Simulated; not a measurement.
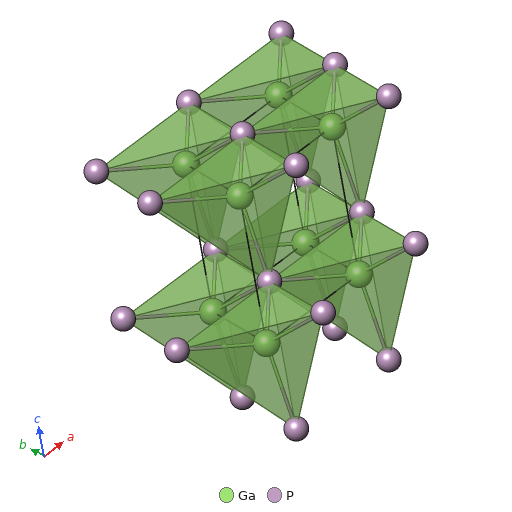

System: C on Ga in GaP. The picture shows the cell.

The given structure:
```xyz
2
Lattice="0.0000 2.7526 2.7526 2.7526 0.0000 2.7526 2.7526 2.7526 0.0000" Properties=species:S:1:pos:R:3 pbc="T T T"
Ga    0.0000    0.0000    0.0000
P     1.3763    1.3763    1.3763
```

How it was computed, with an electronic-structure code: plane-wave DFT with PAW datasets, no spin-orbit coupling: charge states of a defect in a supercell, each relaxed, energies with the Fermi level at the host's valence band top, point-charge and alignment terms added, levels over that top; states with a carrier in a band of the host get no energy and no level, and a charge is named only where none of them lies lower; host gap over the whole zone. Level: PBE.

| setting | value |
| --- | --- |
| host atoms in supercell | 32 |
| wave cutoff | 420 eV |
| k mesh | 2×2×2 |
| k shift | (0.5, 0.5, 0.5) (mesh steps) |
| xc grid | 2 |
| gaussian smearing | 0.02 eV |
| start displacement | 0 Å |
| electrons started on | no chosen atoms |
| host gap | 1.583 eV |

Predict the formation energy of each charge state against the Fermi level.

The stable charge changes at 1.00 eV (+1/0) above the valence band top. Of the charges run, the lowest is +1 at the valence band top, +1 at mid-gap and 0 at the conduction band bottom, 1.58 eV higher. With the Fermi level at mid-gap the formation energy is 4.5 eV against the elements' standard states.

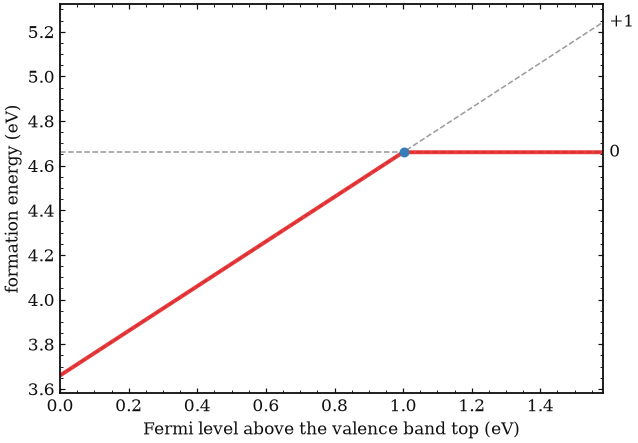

The thick line follows the lowest charge state; the axis spans the host's computed gap.

Caveats: fractional moment from partly filled bands; no random start, atoms held to the supercell's symmetry; potential alignment in doubt; small supercell.

Wall time of the runs with 32 atoms in the input: PBE single point, 4.3 s; PBE relaxation (2 runs), 24 to 63 s each. They ran on 8 threads of Arm Neoverse V2. Launch command: `dft run input.yaml --threads 8 --pin off --max-ram 16384MiB --backend cpu --events-out ev --progress --plain --runs-dir out`. The times give a sense of scale, and aren't a controlled comparison. The machines were shared, and the program was a development build.
